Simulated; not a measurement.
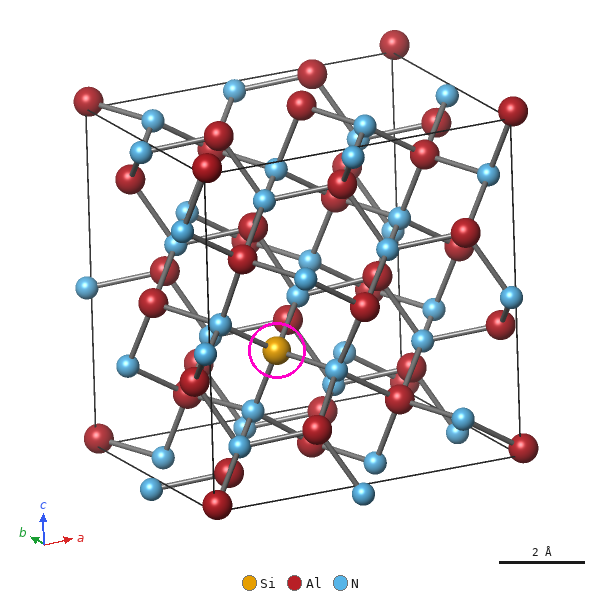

The crystal in a ball-and-stick representation, seen slightly off an axis. The wireframe shows the supercell. The host is AlN, in a cell of 48 sites, and the cell carries a charge of -1. A ring marks the defect's site.

> Spot the defect.

Silicon on an aluminium site (a substitutional impurity). It is bonded to four N in a tetrahedral arrangement at about 1.8 Å.

The atoms were relaxed in the host's cell with DFT PBE, scalar-relativistic, plane waves, PAW.

Time and hardware: a run of the PBE relaxation behind this needed 35 s of wall time on 4 threads of Arm Neoverse V1. Shared machine; development build.
